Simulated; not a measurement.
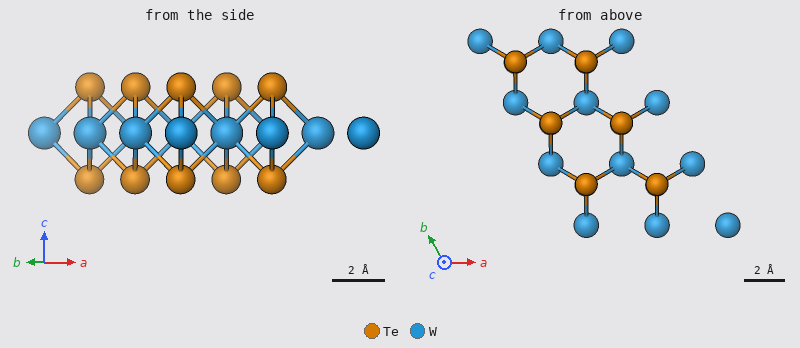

A ball-and-stick picture of a periodic sheet, seen from the side and from above. The surface normal points up in side views; the vacuum is left out. 2×3 cells are drawn in the plane, with atoms at the edges repeated.

The cell holds 2 Te, 1 W.

### Which species face the vacuum on either side?

The top face ends in Te, the bottom face in Te. The two faces are alike.

### How far apart are the outermost atoms along the normal?

About 3.6 Å from the lowest to the highest atom.

### Count the planes and say what each contains, starting at the top.

Three planes: Te / W / Te.

### Give the coordination of the atoms.

Te is linked to three W in a trigonal pyramidal arrangement at about 2.7 to 2.8 Å. About every W there are six Te in a trigonal prismatic arrangement at about 2.7 to 2.8 Å. Some metal-metal contacts may not be counted. The contacts within bonding distance build Te2W layers parallel to the surface.

Its origin is a structure listed in the Materials Project. The cell was then strained or its atoms displaced on purpose. It was run through an electronic-structure code as a DFT input.

Run time: the PBE single point behind this (3 atoms in its input) took 43 s of wall time on one thread (processor not recorded). The command was `dft run input.yaml --threads 1 --pin off --max-ram 1331MiB --backend cpu --events-out ev --progress --plain --runs-dir out`. The program was a development build.
